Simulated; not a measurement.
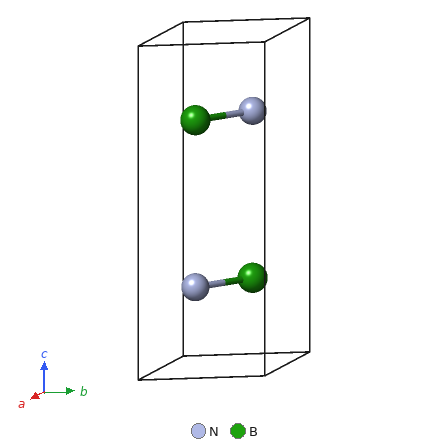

System: BN, space group P6_3/mmc (No. 194). The picture shows the conventional cell.

Starting cell:
```
N B
1.0
     2.49824    0.00000    0.00000
    -1.24912    2.16354    0.00000
     0.00000    0.00000    6.63570
N B
2 2
Direct
  0.66667 0.33333 0.25000
  0.33333 0.66667 0.75000
  0.66667 0.33333 0.75000
  0.33333 0.66667 0.25000
```

Computed with an electronic-structure code: plane-wave DFT, no spin polarisation; energies at scaled volumes of the given cell, shape and fractions fixed, counted from the fit's minimum, third-order Birch-Murnaghan fit. Level: PBE.

- k mesh: 12×12×4
- occupations: Fermi–Dirac
- smearing width: 0.05 eV
- potentials: built-in PAW
- wave cutoff: 420 eV
- density cutoff: 1680 eV

Predict the energy and pressure against volume. The volume takes the values 8.4286, 8.6079, 8.7872, 8.9666, 9.1459, 9.3252, 9.5046 Å³/atom.

A third-order Birch–Murnaghan fit gives V0 = 9.15 Å³/atom, B0 = 237 GPa and B′ = 3.5. The energy is 48.07 meV/atom at volume 8.4286 Å³/atom and 9.35 meV/atom at 9.5046 Å³/atom; the lowest computed point is at volume 9.1459 Å³/atom (0.00 meV/atom), in a single well. The pressure falls from 22.60 GPa at volume 8.4286 Å³/atom to −8.29 GPa at 9.5046 Å³/atom, and changes sign near 9.15 Å³/atom.

```tsv
volume (Å³/atom)	energy (meV/atom)	pressure (GPa)
8.4286	48.07	22.60
8.6079	26.41	16.22
8.7872	11.54	10.40
8.9666	2.94	5.07
9.1459	0.00	0.21
9.3252	2.30	-4.23
9.5046	9.35	-8.29
```

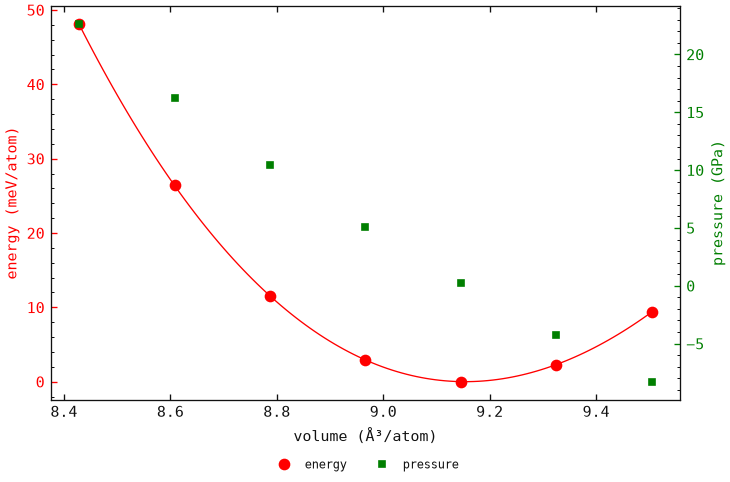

Limits of the calculation: the atomic fractions, and in a volume scan the shape, are frozen while scaling, which makes layered, chain and framework solids too stiff.

Timing: the PBE equation of state behind this (4 atoms in its input) needed 6.6 s (wall time) on 2 threads of Arm Neoverse V2. The host was shared, so the time is rough. The program was a development build.
